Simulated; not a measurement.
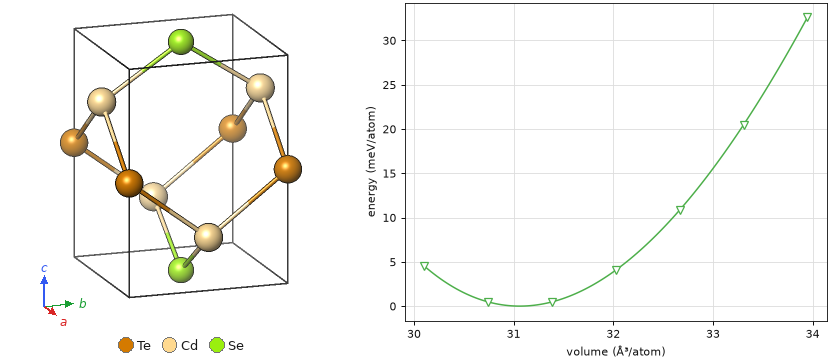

Plotted: energy against volume for Cd₂TeSe, space group P-4m2 (No. 115). The conventional cell is drawn beside the plot.

Starting cell:
```cif
data_structure
_symmetry_space_group_name_H-M 'P 1'
_symmetry_Int_Tables_number 1
_cell_length_a 4.4999
_cell_length_b 4.4999
_cell_length_c 6.3264
_cell_angle_alpha 90.000
_cell_angle_beta 90.000
_cell_angle_gamma 90.000
_cell_volume 128.10
loop_
_atom_site_label
_atom_site_type_symbol
_atom_site_fract_x
_atom_site_fract_y
_atom_site_fract_z
_atom_site_occupancy
Te1 Te 0.00000 0.00000 0.50000 1
Cd1 Cd 0.00000 0.50000 0.23232 1
Cd2 Cd 0.50000 0.00000 0.76768 1
Se1 Se 0.50000 0.50000 0.00000 1
```

How it was computed, with an electronic-structure code: all-electron LAPW DFT, no spin polarisation; energies at scaled volumes of the given cell, shape and fractions fixed, counted from the fit's minimum, third-order Birch-Murnaghan fit. Level: PBEsol.

```tsv
setting	value
k mesh	6×6×4
occupations	Fermi–Dirac
smearing width	0.05 eV
potentials	all electron LAPW, scalar relativistic
program settings	basis error eV/atom 0.002
```

From this curve and the settings, what does the calculation give for the pressure at the same points?

The pressure falls from 1.56 GPa at volume 30.10 Å³/atom to −3.32 GPa at 33.95 Å³/atom, and changes sign near 31.07 Å³/atom.

| volume (Å³/atom) | pressure (GPa) |
| --- | --- |
| 30.10 | 1.56 |
| 30.74 | 0.49 |
| 31.39 | −0.46 |
| 32.03 | −1.31 |
| 32.67 | −2.06 |
| 33.31 | −2.73 |
| 33.95 | −3.32 |

Keep in mind: shape and atomic fractions are frozen while scaling, which makes layered, chain and framework solids too stiff.

Cost: a run of the PBEsol equation of state behind this (4 atoms in its input) took 7.1 min of wall time on 2 threads of Intel Xeon at 2.5 GHz (Skylake/Cascade Lake). The host was shared, so the time is rough. The program was a development build.
